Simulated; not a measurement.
# Geometry relaxation, with input and output: La$_{2}$Cu$_{2}$SeSO$_{2}$ (charge +1) (part 4 of 4)

Continued. System: La$_{2}$Cu$_{2}$SeSO$_{2}$ (defect cell, 32 atoms in the cell, total charge +1). Method: DFT PBE+U, scalar-relativistic, plane waves, PAW, Ueff = 4 eV on Cu d; Ueff = 5.5 eV on S p, spin-polarised; cutoff 420 eV, 2×2×2 k-mesh, Gaussian smearing of 0.02 eV, collinear spins. The structure derives from a Materials Project entry. It belongs to a series of runs on one base structure; here: charge +1, started on one S with its shell distorted, atoms relaxed.

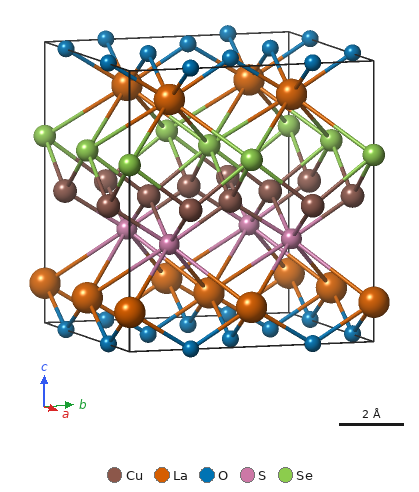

Fig. 1: The geometry at step 3 of the log (ball-and-stick view of the cell of the calculation, seen slightly off an axis).

## The program's output, continued
```
  k-point 7 ↓: bands = ["-99.9710", "-99.9707", "-99.9707", "-99.9704", "-99.9685", "-99.9682", "-99.9682", "-99.9679", "-57.4110", "-57.4108", "-57.4108", "-57.4106", "-57.4097", "-57.4094", "-57.4094", "-57.4092", "-57.4001", "-57.3998", "-57.3997", "-57.3994", "-57.3921", "-57.3918", "-57.3917", "-57.3914", "-57.3371", "-57.3368", "-57.3367", "-57.3363", "-57.3276", "-57.3273", "-57.3272", "-57.3269", "-36.4666", "-36.4662", "-36.4661", "-36.4657", "-36.4656", "-36.4652", "-36.4651", "-36.4646",
      "-36.4566", "-36.4565", "-36.4560", "-36.4560", "-36.4555", "-36.4554", "-36.4548", "-36.4547", "-36.4487", "-36.4482", "-36.4476", "-36.4468", "-20.7688", "-20.7684", "-20.7681", "-20.7679", "-20.6404", "-20.6393", "-20.6393", "-20.6386", "-8.1105", "-8.1096", "-8.1096", "-8.1090", "-7.6680", "-7.6672", "-7.6672", "-7.6668", "-4.8976", "-4.8976", "-4.8976", "-4.8974", "-4.5612", "-4.5611", "-4.5610", "-4.5608", "-4.4126", "-4.4126", "-4.4125", "-4.4123",
      "-4.2755", "-4.2750", "-4.2750", "-4.2745", "-3.3577", "-3.3576", "-3.3574", "-3.3573", "-2.6384", "-2.6384", "-2.6382", "-2.6382", "-1.8229", "-1.8221", "-1.8214", "-1.8204", "-0.8650", "-0.8649", "-0.8632", "-0.8608", "5.3235", "5.3241", "5.3244", "5.3245", "5.6735", "5.6741", "5.6758", "5.6761", "5.9263", "5.9263", "5.9271", "5.9293", "6.4530", "6.4535", "6.4550", "6.4562", "6.6087", "6.6098", "6.6103", "6.6108",
      "6.8554", "6.8555", "6.8564", "6.8565", "7.1316", "7.1317", "7.1317", "7.1325", "7.2943", "7.2947", "7.2955", "7.2963", "7.3075", "7.3078", "7.3078", "7.3081", "7.5405", "7.5405", "7.5406", "7.5406", "7.5893", "7.5894", "7.5895", "7.5897", "7.6947", "7.6949", "7.6954", "7.6956", "7.8054", "7.8055", "7.8057", "7.8057", "7.9185", "7.9187", "7.9194", "7.9201", "7.9742", "7.9745", "7.9750", "7.9752",
      "8.0063", "8.0065", "8.0067", "8.0068", "8.0713", "8.0713", "8.0715", "8.0720", "8.6488", "8.6489", "8.6492", "8.6493", "8.9543", "8.9545", "8.9549", "8.9552", "9.4276", "9.4280", "9.4291", "9.4292", "9.5759", "9.5760", "9.5763", "9.5772", "9.9611", "9.9613", "9.9622", "9.9625", "13.5638", "13.5640", "13.5643", "13.5643", "13.6054", "13.6056", "13.6060", "13.6062", "13.8525", "13.8527", "13.8527", "13.8532",
      "13.9527", "13.9530", "13.9531", "13.9533", "13.9904", "13.9910", "13.9911", "13.9915", "14.0677", "14.0677", "14.0678", "14.0679", "14.1088", "14.1090", "14.1090", "14.1092", "14.1196", "14.1197", "14.1197", "14.1197", "14.1449", "14.1450", "14.1450", "14.1452", "14.1930", "14.1931"]
Occupation matrices written to [file]
--- Relaxed structure (5 steps of the walk, 4 accepted, 0 SCFs on fresh bases) ---
  F+E_penalty+E_count = -133070.22047789 eV   max|allowed force component| = 1.158e-2 eV/Å
  atoms:
    - { symbol: Cu, position: [0.24992038708327458, 0.5002068311127199, 0.49265102090414586] }
    - { symbol: Cu, position: [0.7499060006440991, 0.5001162675844912, 0.49270436517064553] }
    - { symbol: Cu, position: [0.25009982634581396, -4.026286949243157e-5, 0.4928759580193776] }
    - { symbol: Cu, position: [0.749980894594703, 5.308729330791997e-5, 0.49276874312194174] }
    - { symbol: Cu, position: [-0.0003709124042549956, 0.2505700328605604, 0.49282289937921525] }
    - { symbol: Cu, position: [0.49995479489774786, 0.25041412850619815, 0.4926773663594501] }
    - { symbol: Cu, position: [-3.195111841933612e-5, 0.7502128324765062, 0.49271372150913634] }
    - { symbol: Cu, position: [0.49997021091275273, 0.750132276953415, 0.4927365083801622] }
    - { symbol: La, position: [0.24998054326445499, 0.2501437604728536, 0.8620090723495372] }
    - { symbol: La, position: [0.7499799936024258, 0.2501542466383935, 0.8620784212666998] }
    - { symbol: La, position: [0.24998512190828562, 0.7501829882843797, 0.8620764554091309] }
    - { symbol: La, position: [0.74998185656056, 0.75018976739398, 0.8621023770857533] }
    - { symbol: La, position: [0.4999577171796402, 0.00018348182690896273, 0.1414901818168448] }
    - { symbol: La, position: [1.000008339403891, 0.00019283998794614236, 0.14149641836780807] }
    - { symbol: La, position: [0.49994997667907826, 0.5001381992152095, 0.14144660948728716] }
    - { symbol: La, position: [1.0000009718000682, 0.5001419277348905, 0.14144421278372177] }
    - { symbol: O, position: [0.24997921594296413, 0.0001694687047946653, 0.003069949500658937] }
    - { symbol: O, position: [0.749974251142864, 0.00016715355774113677, 0.0030918845373058387] }
    - { symbol: O, position: [0.2499786587416112, 0.5001415729219066, 0.003048872622509719] }
    - { symbol: O, position: [0.7499759376662379, 0.5001417628036423, 0.003062516047219021] }
    - { symbol: O, position: [-1.0909377474133073e-5, 0.25014944031391645, 0.0030571857223371185] }
    - { symbol: O, position: [0.49996189990207107, 0.25014960188766006, 0.003066503124828369] }
    - { symbol: O, position: [-9.780093027756965e-6, 0.7501598644781549, 0.0030761838396776947] }
    - { symbol: O, position: [0.4999634182551278, 0.7501613722309155, 0.003080076076201039] }
    - { symbol: S, position: [0.24985385269717833, 0.25004598249631826, 0.34701819387374927] }
    - { symbol: S, position: [0.7498780221192312, 0.25004675383399416, 0.3468347178606724] }
    - { symbol: S, position: [0.24997328236450203, 0.7500862715441259, 0.3468389958890585] }
    - { symbol: S, position: [0.749972668763192, 0.7500784718452571, 0.3468460888908731] }
    - { symbol: Se, position: [0.5000220798928574, 0.00012803069606763504, 0.6661712356009772] }
    - { symbol: Se, position: [-6.908414227266299e-5, 0.00013132050259933363, 0.6661482045787853] }
    - { symbol: Se, position: [0.49998184563018083, 0.5001810636740298, 0.6662100974592966] }
    - { symbol: Se, position: [-6.619585936311138e-5, 0.5002149417366092, 0.666213058964995] }
--- Löwdin populations: 32 sites ---
  site symbol       q [e]    m [muB]
     0     Cu     18.4100    -0.0000
     1     Cu     18.4101     0.0000
     2     Cu     18.4100    -0.0000
     3     Cu     18.4100     0.0000
     4     Cu     18.4100    -0.0000
     5     Cu     18.4100    -0.0000
     6     Cu     18.4100     0.0000
     7     Cu     18.4100     0.0000
     8     La     10.1952    -0.0000
     9     La     10.1954    -0.0000
    10     La     10.1954    -0.0000
    11     La     10.1954    -0.0000
    12     La     10.0813     0.0000
    13     La     10.0812     0.0000
    14     La     10.0815     0.0000
    15     La     10.0815     0.0000
    16      O      6.4817     0.0000
    17      O      6.4818     0.0000
    18      O      6.4818     0.0000
    19      O      6.4818     0.0000
    20      O      6.4817     0.0000
    21      O      6.4817     0.0000
    22      O      6.4818     0.0000
    23      O      6.4818     0.0000
    24      S      6.8167     0.0000
    25      S      6.8161     0.0000
    26      S      6.8161     0.0000
    27      S      6.8163    -0.0000
    28     Se     16.5299     0.0000
    29     Se     16.5301     0.0000
    30     Se     16.5298    -0.0000
    31     Se     16.5297    -0.0000
  spilling = 0.003664 (of n_electrons = 375.000000)
```

## File populations.tsv
```
# site	symbol	l	j	q_up	q_dn
# orbitals = lowdin
# n_electrons = 375.000000
# spilling = 0.003664
# projection_atom_Cu: [Ne] 3s2 3p6 3d10 4s1
# projection_atom_La: [Kr 4d10] 4f0 5s2 5p6 5d1 6s2
# projection_atom_O: [He] 2s2 2p4
# projection_atom_S: [Ne] 3s2 3p4
# projection_atom_Se: [Ar] 3d10 4s2 4p4
0	Cu	0_3S	-	0.998538	0.998538
0	Cu	0_4S	-	0.280103	0.280103
0	Cu	1_3P	-	2.999505	2.999505
0	Cu	2_3D	-	4.926863	4.926863
1	Cu	0_3S	-	0.998538	0.998538
1	Cu	0_4S	-	0.280107	0.280107
1	Cu	1_3P	-	2.999505	2.999505
1	Cu	2_3D	-	4.926884	4.926884
2	Cu	0_3S	-	0.998539	0.998539
2	Cu	0_4S	-	0.280110	0.280110
2	Cu	1_3P	-	2.999506	2.999506
2	Cu	2_3D	-	4.926831	4.926831
3	Cu	0_3S	-	0.998538	0.998538
3	Cu	0_4S	-	0.280113	0.280113
3	Cu	1_3P	-	2.999505	2.999505
3	Cu	2_3D	-	4.926833	4.926834
4	Cu	0_3S	-	0.998539	0.998539
4	Cu	0_4S	-	0.280110	0.280110
4	Cu	1_3P	-	2.999505	2.999505
4	Cu	2_3D	-	4.926842	4.926842
5	Cu	0_3S	-	0.998539	0.998539
5	Cu	0_4S	-	0.280105	0.280105
5	Cu	1_3P	-	2.999505	2.999505
5	Cu	2_3D	-	4.926853	4.926853
6	Cu	0_3S	-	0.998538	0.998538
6	Cu	0_4S	-	0.280111	0.280111
6	Cu	1_3P	-	2.999505	2.999505
6	Cu	2_3D	-	4.926849	4.926849
7	Cu	0_3S	-	0.998538	0.998538
7	Cu	0_4S	-	0.280108	0.280108
7	Cu	1_3P	-	2.999505	2.999505
7	Cu	2_3D	-	4.926866	4.926866
8	La	0_5S	-	0.969365	0.969365
8	La	0_6S	-	0.181837	0.181837
8	La	1_5P	-	2.970239	2.970239
8	La	2_5D	-	0.826684	0.826684
8	La	3_4F	-	0.149467	0.149467
9	La	0_5S	-	0.969355	0.969355
9	La	0_6S	-	0.181836	0.181836
9	La	1_5P	-	2.970225	2.970225
9	La	2_5D	-	0.826797	0.826797
9	La	3_4F	-	0.149499	0.149499
10	La	0_5S	-	0.969356	0.969356
10	La	0_6S	-	0.181836	0.181836
10	La	1_5P	-	2.970225	2.970225
10	La	2_5D	-	0.826795	0.826795
10	La	3_4F	-	0.149498	0.149498
11	La	0_5S	-	0.969356	0.969356
11	La	0_6S	-	0.181843	0.181843
11	La	1_5P	-	2.970230	2.970230
11	La	2_5D	-	0.826798	0.826798
11	La	3_4F	-	0.149495	0.149495
12	La	0_5S	-	0.969182	0.969182
12	La	0_6S	-	0.176643	0.176643
12	La	1_5P	-	2.969541	2.969541
12	La	2_5D	-	0.782552	0.782552
12	La	3_4F	-	0.142744	0.142744
13	La	0_5S	-	0.969185	0.969185
13	La	0_6S	-	0.176636	0.176636
13	La	1_5P	-	2.969547	2.969547
13	La	2_5D	-	0.782489	0.782489
13	La	3_4F	-	0.142731	0.142731
14	La	0_5S	-	0.969176	0.969176
14	La	0_6S	-	0.176652	0.176652
14	La	1_5P	-	2.969531	2.969531
14	La	2_5D	-	0.782628	0.782628
14	La	3_4F	-	0.142759	0.142759
15	La	0_5S	-	0.969176	0.969176
15	La	0_6S	-	0.176648	0.176648
15	La	1_5P	-	2.969531	2.969531
15	La	2_5D	-	0.782615	0.782615
15	La	3_4F	-	0.142757	0.142757
16	O	0_2S	-	0.841005	0.841005
16	O	1_2P	-	2.399863	2.399863
17	O	0_2S	-	0.841019	0.841019
17	O	1_2P	-	2.399873	2.399873
18	O	0_2S	-	0.841009	0.841009
18	O	1_2P	-	2.399868	2.399868
19	O	0_2S	-	0.841021	0.841021
19	O	1_2P	-	2.399875	2.399875
20	O	0_2S	-	0.841007	0.841007
20	O	1_2P	-	2.399866	2.399866
21	O	0_2S	-	0.841008	0.841008
21	O	1_2P	-	2.399866	2.399866
22	O	0_2S	-	0.841022	0.841022
22	O	1_2P	-	2.399877	2.399877
23	O	0_2S	-	0.841017	0.841017
23	O	1_2P	-	2.399870	2.399870
24	S	0_3S	-	0.864203	0.864203
24	S	1_3P	-	2.544163	2.544163
25	S	0_3S	-	0.864078	0.864078
25	S	1_3P	-	2.543971	2.543971
26	S	0_3S	-	0.864080	0.864080
26	S	1_3P	-	2.543974	2.543974
27	S	0_3S	-	0.864127	0.864127
27	S	1_3P	-	2.544043	2.544043
28	Se	0_4S	-	0.887718	0.887718
28	Se	1_4P	-	2.377310	2.377310
28	Se	2_3D	-	4.999940	4.999940
29	Se	0_4S	-	0.887748	0.887748
29	Se	1_4P	-	2.377349	2.377349
29	Se	2_3D	-	4.999940	4.999940
30	Se	0_4S	-	0.887701	0.887701
30	Se	1_4P	-	2.377269	2.377269
30	Se	2_3D	-	4.999940	4.999940
31	Se	0_4S	-	0.887684	0.887684
31	Se	1_4P	-	2.377241	2.377241
31	Se	2_3D	-	4.999940	4.999940
```

## Trajectory as extended XYZ (Å, eV, eV/Å), 3 of the 5 frames kept, from step=1 to step=5
```
32
Lattice="0.0000 -8.0913 0.0000 8.0913 0.0000 0.0000 0.0000 0.0000 8.8536" Properties=species:S:1:pos:R:3:forces:R:3 step=1 energy=-133070.08779
Cu    4.1421   -2.0169    4.4181   -0.2714  -0.0181  -0.1799
Cu    4.0457   -6.0685    4.3584    0.0500   0.0120  -0.0258
Cu   -0.1060   -2.0325    4.4429    0.2708   0.0284  -0.2233
Cu    0.0000   -6.0685    4.3584   -0.0316  -0.0004  -0.0213
Cu    2.0500    0.1144    4.4367   -0.0782  -0.2903  -0.2056
Cu    2.0359   -4.1413    4.4149   -0.0317   0.2785  -0.1688
Cu    6.0685    0.0000    4.3584    0.0065   0.0350  -0.0265
Cu    6.0685   -4.0457    4.3584   -0.0057  -0.0365  -0.0238
La    2.0228   -2.0228    7.6052   -0.0002  -0.0035   0.3610
La    2.0228   -6.0685    7.6052    0.0022   0.0059   0.4220
La    6.0685   -2.0228    7.6052   -0.0015  -0.0055   0.4222
La    6.0685   -6.0685    7.6052   -0.0006   0.0048   0.3636
La    0.0000   -4.0457    1.2456    0.0657   0.0663  -0.0625
La    0.0000   -8.0913    1.2456    0.0665  -0.0676  -0.0584
La    4.0457   -4.0457    1.2456   -0.0640   0.0698  -0.0615
La    4.0457   -8.0913    1.2456   -0.0632  -0.0692  -0.0627
O     0.0000   -2.0228    0.0203   -0.0159   0.0010  -0.1280
O     0.0000   -6.0685    0.0203    0.0074  -0.0006  -0.1120
O     4.0457   -2.0228    0.0203    0.0192   0.0029  -0.1390
O     4.0457   -6.0685    0.0203   -0.0078  -0.0035  -0.1174
O     2.0228    0.0000    0.0203   -0.0022   0.0175  -0.1312
O     2.0228   -4.0457    0.0203   -0.0041  -0.0187  -0.1342
O     6.0685    0.0000    0.0203    0.0017  -0.0068  -0.1140
O     6.0685   -4.0457    0.0203    0.0046   0.0073  -0.1148
S     2.0337   -2.0267    3.0485   -0.0340   0.0133   0.5326
S     2.0228   -6.0685    3.0360   -0.0079   0.0012   0.1459
S     6.0685   -2.0228    3.0360    0.0222   0.0012   0.1621
S     6.0685   -6.0685    3.0360    0.0006  -0.0013   0.2769
Se    0.0000   -4.0457    5.9166   -0.0210  -0.0726  -0.1477
Se    0.0000    0.0000    5.9166   -0.0218   0.0464  -0.1731
Se    4.0457   -4.0457    5.9166    0.0573  -0.0396  -0.1457
Se    4.0457    0.0000    5.9166    0.0880   0.0428  -0.1072
32
Lattice="0.0000 -8.0913 0.0000 8.0913 0.0000 0.0000 0.0000 0.0000 8.8536" Properties=species:S:1:pos:R:3:forces:R:3 step=3 energy=-133070.18853
Cu    4.0718   -2.0209    4.3737   -0.0748  -0.0062  -0.0238
Cu    4.0423   -6.0679    4.3659    0.0078   0.0005  -0.0020
Cu   -0.0311   -2.0276    4.3832    0.0798   0.0102  -0.0438
Cu    0.0015   -6.0683    4.3662   -0.0061  -0.0008  -0.0028
Cu    2.0370    0.0365    4.3809   -0.0256  -0.0887  -0.0377
Cu    2.0310   -4.0699    4.3734   -0.0100   0.0746  -0.0229
Cu    6.0696   -0.0028    4.3654    0.0000   0.0069  -0.0014
Cu    6.0693   -4.0427    4.3663   -0.0013  -0.0069  -0.0025
La    2.0230   -2.0232    7.6322    0.0049   0.0032  -0.3568
La    2.0235   -6.0681    7.6457    0.0035  -0.0056  -0.3620
La    6.0708   -2.0235    7.6454   -0.0014   0.0042  -0.3635
La    6.0709   -6.0684    7.6476   -0.0031  -0.0040  -0.3125
La    0.0074   -4.0396    1.2432   -0.0567  -0.0566   0.1386
La    0.0076   -8.0978    1.2430   -0.0562   0.0572   0.1388
La    4.0408   -4.0392    1.2412    0.0568  -0.0611   0.1357
La    4.0409   -8.0980    1.2406    0.0561   0.0614   0.1374
O     0.0031   -2.0230    0.0117    0.0168  -0.0006   0.1476
O     0.0026   -6.0686    0.0207    0.0057   0.0017   0.1380
O     4.0453   -2.0229    0.0088   -0.0187  -0.0024   0.1577
O     4.0457   -6.0687    0.0185   -0.0059   0.0033   0.1459
O     2.0236   -0.0018    0.0102    0.0014  -0.0182   0.1518
O     2.0235   -4.0440    0.0107    0.0032   0.0189   0.1529
O     6.0703   -0.0014    0.0193   -0.0016  -0.0072   0.1414
O     6.0703   -4.0445    0.0198   -0.0033   0.0061   0.1424
S     2.0195   -2.0192    3.1016    0.0114   0.0003  -0.1242
S     2.0200   -6.0660    3.0755    0.0142   0.0028  -0.1551
S     6.0682   -2.0227    3.0757   -0.0036  -0.0025  -0.1529
S     6.0675   -6.0683    3.0949   -0.0010  -0.0004  -0.1779
Se    0.0032   -4.0459    5.8875   -0.0137  -0.0206   0.1091
Se    0.0030   -0.0013    5.8855   -0.0129   0.0187   0.1085
Se    4.0474   -4.0457    5.8901    0.0110  -0.0067   0.0927
Se    4.0476   -0.0015    5.8903    0.0234   0.0186   0.1034
32
Lattice="0.0000 -8.0913 0.0000 8.0913 0.0000 0.0000 0.0000 0.0000 8.8536" Properties=species:S:1:pos:R:3:forces:R:3 step=5 energy=-133070.22048
Cu    4.0473   -2.0222    4.3617   -0.0017  -0.0005   0.0027
Cu    4.0466   -6.0677    4.3622    0.0003  -0.0005   0.0007
Cu   -0.0003   -2.0236    4.3637    0.0028   0.0024  -0.0010
Cu    0.0004   -6.0683    4.3628    0.0007   0.0003  -0.0004
Cu    2.0274    0.0030    4.3632   -0.0068  -0.0046  -0.0002
Cu    2.0262   -4.0453    4.3620   -0.0041   0.0012   0.0023
Cu    6.0702    0.0003    4.3623   -0.0008   0.0001   0.0005
Cu    6.0695   -4.0454    4.3625    0.0000  -0.0004   0.0002
La    2.0240   -2.0227    7.6319    0.0005   0.0002  -0.0074
La    2.0241   -6.0683    7.6325    0.0000   0.0003  -0.0094
La    6.0700   -2.0227    7.6325   -0.0008   0.0004  -0.0094
La    6.0700   -6.0683    7.6327   -0.0011   0.0002  -0.0095
La    0.0015   -4.0453    1.2527   -0.0019  -0.0017   0.0106
La    0.0016   -8.0914    1.2527   -0.0022   0.0021   0.0102
La    4.0468   -4.0452    1.2523    0.0016  -0.0020   0.0116
La    4.0468   -8.0913    1.2523    0.0016   0.0020   0.0116
O     0.0014   -2.0227    0.0272    0.0008   0.0003   0.0031
O     0.0014   -6.0683    0.0274    0.0005  -0.0004   0.0044
O     4.0468   -2.0227    0.0270   -0.0007   0.0002   0.0025
O     4.0468   -6.0683    0.0271    0.0001   0.0000   0.0041
O     2.0240    0.0001    0.0271   -0.0002  -0.0008   0.0030
O     2.0240   -4.0453    0.0271   -0.0002   0.0009   0.0026
O     6.0698    0.0001    0.0272    0.0007  -0.0004   0.0044
O     6.0698   -4.0454    0.0273    0.0003   0.0001   0.0040
S     2.0232   -2.0216    3.0723    0.0009   0.0004  -0.0016
S     2.0232   -6.0675    3.0707    0.0017   0.0001  -0.0001
S     6.0692   -2.0226    3.0708    0.0011   0.0000  -0.0002
S     6.0691   -6.0683    3.0708    0.0006   0.0002   0.0000
Se    0.0010   -4.0458    5.8980    0.0023   0.0006  -0.0096
Se    0.0011    0.0006    5.8978    0.0031  -0.0019  -0.0101
Se    4.0471   -4.0455    5.8983   -0.0003   0.0017  -0.0101
Se    4.0474    0.0005    5.8984    0.0011  -0.0006  -0.0092
```

## Key numbers

```json
{"quantity": "outcome", "value": "converged"}
{"quantity": "electrons treated", "value": "375"}
{"quantity": "free energy", "value": "−133070.2205 eV"}
{"quantity": "Fermi energy", "value": "10.444 eV"}
{"quantity": "gap on the k-point mesh", "value": "none (metallic)"}
{"quantity": "net moment of the cell", "value": "0.00 μB"}
{"quantity": "integrated absolute moment", "value": "0.00 μB"}
{"quantity": "final volume", "value": "579.64 Å³"}
{"quantity": "largest force (length of the vector) at the end", "value": "0.012 eV/Å"}
{"quantity": "hardware", "value": "8 threads of AMD EPYC (Zen 5), 32 GiB of memory available, shared host"}
{"quantity": "wall time", "value": "69 s (CPU time 8.8 min)"}
{"quantity": "peak memory", "value": "5.8 GiB"}
```

The electronic state found may not be the lowest one. The program warns: some starting moments were not kept. The cell is charged and computed with a neutralising background, so its energy and pressure depend on the cell and aren't those of a real crystal.
